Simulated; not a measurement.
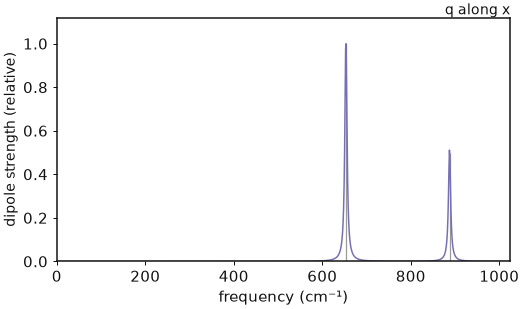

The picture above shows the polar optical modes, transverse and longitudinal, approaching the zone centre along x for AlN, space group F-43m (No. 216). Lines are broadened by Lorentzians of 5.9 cm⁻¹ full width; the spectrum is scaled to its strongest line.

The given structure:
```
Al N
1.0
     0.00000    2.18681    2.18681
     2.18681    0.00000    2.18681
     2.18681    2.18681    0.00000
Al N
1 1
Direct
  0.00000 0.00000 0.00000
  0.75000 0.75000 0.75000
```

How it was computed, with an electronic-structure code: optical phonons of an insulator on the approach to the zone centre along x, y and z with the field of polar modes, imaginary frequencies are negative, field response on a mesh refined by the program; plane waves with PAW datasets. Level: PBE, no spin polarisation.

- wave cutoff: 420 eV
- k mesh: 10×10×10
- occupations: fixed
- volume relative to the relaxed cell: 0.98

Question: Which of the stronger lines are transverse and which longitudinal?

Answer: The transverse (TO, twofold) lines lie at 653.4 and the longitudinal (LO) ones at 887.6 cm⁻¹, the same along x, y and z by the cubic symmetry.

Cost: the PBE phonon run behind this needed 12 s of wall time on one thread of AMD EPYC 9R45 (Zen 5), with a peak memory of 0.5 GiB. The command was `dft run input.yaml --threads 1 --pin off --max-ram 3072MiB --backend cpu --events-out ev --progress --plain --runs-dir out`. The host was shared, so the time is rough. The program was a development build.
